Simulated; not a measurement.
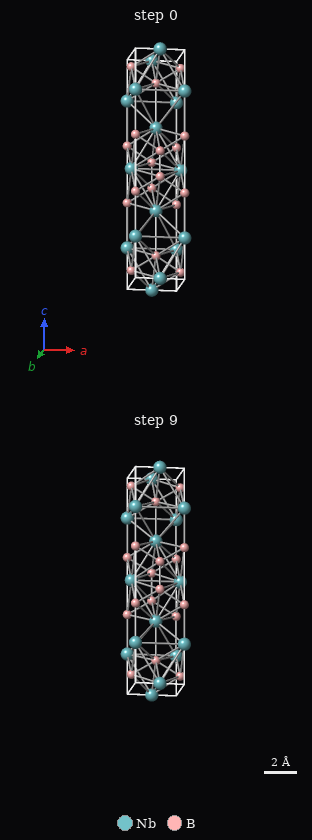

The structure of crystalline Nb$_{3}$B$_{4}$ (set up in Immm) before (top) and after (bottom) a relaxation, at one scale.

Style: ball-and-stick. Shown: the conventional cell (2 times the calculation's cell), from a free direction. Lengths and directions refer to the drawn axes.

The run lets cell and atoms move.

These are results of Kohn-Sham DFT of a periodic cell, LDA, built-in PAW, not measurements.

Input file:
```yaml
crystal:
  lattice:
    - [-1.5685, 1.6525, 7.41]
    - [1.5685, -1.6525, 7.41]
    - [1.5685, 1.6525, -7.41]
  atoms:
    - { symbol: Nb, position: [0.0, 0.5, 0.5] }
    - { symbol: Nb, position: [0.82, 0.82, 0.0] }
    - { symbol: Nb, position: [0.18, 0.18, 0.0] }
    - { symbol: B, position: [0.624, 0.624, 0.0] }
    - { symbol: B, position: [0.376, 0.376, 0.0] }
    - { symbol: B, position: [0.556, 0.056, 0.5] }
    - { symbol: B, position: [0.444, 0.944, 0.5] }
hamiltonian:
  xc: lda
  pseudopotentials: { kind: paw }
kpoints:
  mp_grid: { grid: [12, 12, 12] }
scf:
  occupations: { method: fermi_dirac, width: 0.05 }
output:
  forces: true
  stress: true
  eigenvalues: true
relax:
  f_tol: 0.01
  max_steps: 40
  cell: { stress_tol: 0.05 }
```

Launched with:
```bash
dft run input.yaml --threads 4 --pin off --max-ram 11264MiB --backend cpu --events-out ev --progress --plain --runs-dir out
```

Summarise the run.

After 7 accepted moves (9 points after the start) the energy has fallen by 0.859 eV per cell of the calculation. Largest force component: 2.6 eV/Å at the start, under 0.0001 eV/Å at the end. The pressure goes from −17.14 to 0.00 GPa. The SCF was repeated twice at an unchanged geometry on a basis and grid sized afresh for the cell, which shifted the energy by 3.7 meV per cell of the calculation at most. The largest moves relative to the cell, 0.12 Å, are those of B atoms. Largest moves by element: B 0.12 Å, Nb 0.07 Å. The drawn cell changes as follows: a 3.137 → 3.111 Å (−0.8 %), b 3.305 → 3.263 Å (−1.3 %), c 14.820 → 13.950 Å (−5.9 %); the volume changes by −7.8 %. Near-neighbour distances that change, for instance: B–Nb 2.905 → 2.548 Å, Nb–Nb 3.082 → 2.890 Å, B–B 1.660 → 1.794 Å, B–Nb 2.471 → 2.346 Å. The space group stays Immm (No. 71). The run took 5.5 min on 4 threads of Intel(R) Xeon(R) Processor @ 2.50GHz (Skylake/Cascade Lake) (shared host), peak memory 0.83 GiB.
